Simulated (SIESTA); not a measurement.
System: CaMg₂Bi₂ (space group P-3m1).

Calculation (SIESTA 5.4.2): DFT in numerical atomic orbitals with pseudopotentials, no spin polarisation; energies at scaled volumes of the given cell, shape and fractions fixed, counted from the fit's minimum, third-order Birch-Murnaghan fit. All runs: no spin polarisation.

- k mesh: 5×5×3
- occupations: Fermi–Dirac
- smearing width: 0.05 eV
- potentials: PseudoDojo 0.4 standard, converted to PSML, two zetas on semicore shells

Predict the energy against volume, with one curve for each functional. The cases: PBEsol; LDA.

The fitted equilibrium volumes, smallest first, are LDA 29.100, PBEsol 30.249 Å³/atom. The fitted bulk moduli, smallest first, are PBEsol 37.4, LDA 40.6 GPa.

PBEsol:
```
volume (Å³/atom)  energy (meV/atom)
           27.98              22.72
           28.57              11.98
           29.17               4.82
           29.76               0.92
           30.36               0.04
           30.95               1.86
           31.55               6.06
```

LDA:
```
volume (Å³/atom)  energy (meV/atom)
           27.98               5.90
           28.57               1.26
           29.17               0.02
           29.76               1.82
           30.36               6.37
           30.95              13.38
           31.55              22.59
```

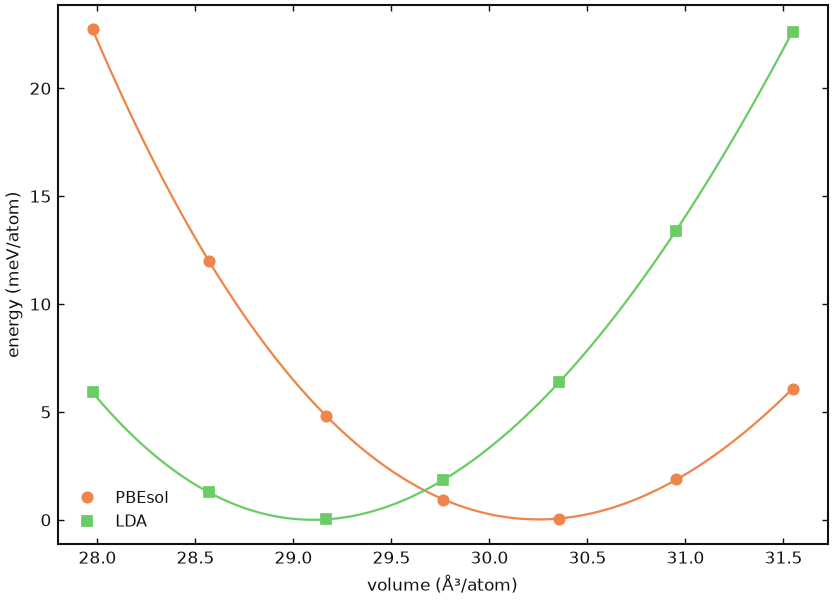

Keep in mind: mulliken charges of long orbitals; spin-orbit coupling left out, heavy elements; shape and atomic fractions are frozen while scaling, which makes layered, chain and framework solids too stiff.

Wall times with 5 atoms in the input: LDA single point (7 runs), 81 to 88 s each; PBEsol single point (7 runs), 87 to 96 s each; LDA equation of state, 9.8 min; PBEsol equation of state, 11 min. They ran on one thread of Arm Neoverse V1. This isn't a like-for-like benchmark. The hosts were shared, so the times are rough.
